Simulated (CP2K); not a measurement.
```
Co O
1.0
     3.01440    1.74036   -2.46124
     0.00000    3.48072    2.46124
     3.01440   -1.74036    2.46124
Co O
4 4
Direct
  0.00000 0.00000 0.00000
  0.00000 0.50000 0.50000
  0.50000 0.50000 0.00000
  0.50000 0.00000 0.50000
  0.00000 0.50000 0.00000
  0.00000 0.00000 0.50000
  0.50000 0.00000 0.00000
  0.50000 0.50000 0.50000
```

Space group Fm-3m; spin-polarised.

Level of theory: Kohn-Sham DFT of a periodic cell, PBE, GTH-PBE with UZH-TZVP basis in CP2K 2026.2.

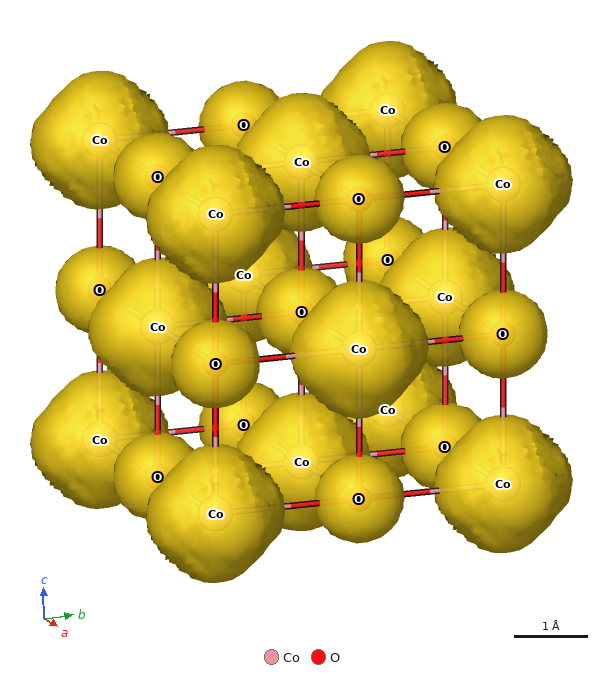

CoO. Isosurface of the spin density at +0.1 e/Å³ (yellow), seen slightly off an axis. Sticks mark near contacts.

Core electrons are replaced by pseudopotentials, and the valence fields are smoothed inside the atomic spheres.

Q: Where is the spin, and how is it ordered?

A: The largest spin moments sit on Co: +2.7 μB (×4) in one cell of 8 atoms, with smaller moments on other sites: O (up to +0.26 μB): parallel main moments, as they must be, since the calculation's own cell holds one magnetic site. The cell of the calculation (2 atoms) carries 3.0 μB of net spin moment.

The PBE single point behind this (2 atoms in its input) took 3.3 min of wall time on one thread of Arm Neoverse V1. Command: `OMP_NUM_THREADS=1 cp2k.psmp -i coo_scf.inp -o coo_scf.out`. The host was shared with other jobs, which can slow a run.
